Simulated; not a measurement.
System: BaTiO₃, space group R3m (No. 160).

Input of the run:
```
crystal:
  lattice:
    - [2.863191017, 1.6530641044, 2.3564210855]
    - [-2.863191017, 1.6530641044, 2.3564210855]
    - [0.0, -3.3061282088, 2.3564210855]
  atoms:
    - { symbol: Ba, position: [0.0049604402, 0.0049604402, 0.0049604402] }
    - { symbol: Ti, position: [0.5192105289, 0.5192105289, 0.5192105289] }
    - { symbol: O, position: [0.4883901552, 0.4883901552, 0.9777487706] }
    - { symbol: O, position: [0.4883901552, 0.9777487706, 0.4883901552] }
    - { symbol: O, position: [0.9777487706, 0.4883901552, 0.4883901552] }
basis:
  ecutwfc: 420
kpoints:
  mp_grid: { grid: [6, 6, 6] }
hamiltonian:
  xc: pbe
scf:
  occupations: { method: fixed }
output:
  forces: true
  stress: true
  eigenvalues: true
  polarization: {}
elastic:
  mode: relaxed_ion
  stencil: two_point
```

Command:
```bash
dft run input.yaml --threads 1 --pin off --max-ram 2560MiB --backend cpu --events-out ev --progress --plain --runs-dir out
```

Method: proper piezoelectric stress tensor of an insulator from Berry phases at small strains, Voigt columns xx yy zz yz xz xy, Cartesian axes of the cell vectors; plane waves with PAW datasets, Γ-centred k mesh. Level: PBE, no spin polarisation.

| setting | value |
| --- | --- |
| wave cutoff | 420 eV |
| k mesh | 6×6×6 |
| occupations | fixed |
| pressure | 0 GPa |
| ions | relaxed |
| strain amplitude | 0.002 |

Predict the piezoelectric tensor e in Voigt notation.

The largest components, equal in size at 3.69 C/m², are e15 and e24. Eight components exceed 1 % of the largest: e15 = 3.69, e16 = 1.67, e21 = 1.67, e22 = −1.67, e24 = 3.69, e31 = 1.94, e32 = 1.94, e33 = 3.25 C/m².

```json
{"": "x", "xx": "0.00", "yy": "0.00", "zz": "0.00", "yz": "0.00", "xz": "3.69", "xy": "1.67"}
{"": "y", "xx": "1.67", "yy": "-1.67", "zz": "0.00", "yz": "3.69", "xz": "0.00", "xy": "0.00"}
{"": "z", "xx": "1.94", "yy": "1.94", "zz": "3.25", "yz": "0.00", "xz": "0.00", "xy": "0.00"}
```

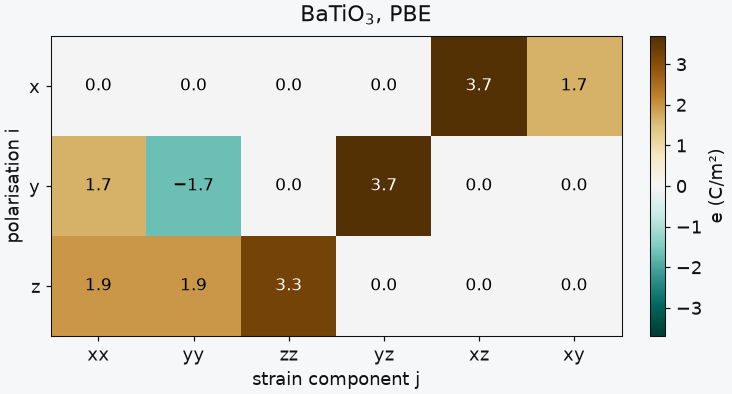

The PBE elastic-constant run behind this (5 atoms in its input) took 7.5 min (wall time) on one thread of Intel Xeon Platinum 8375C (Ice Lake), with a peak memory of 0.52 GiB. The host was shared, so the time is rough. The program was a development build.
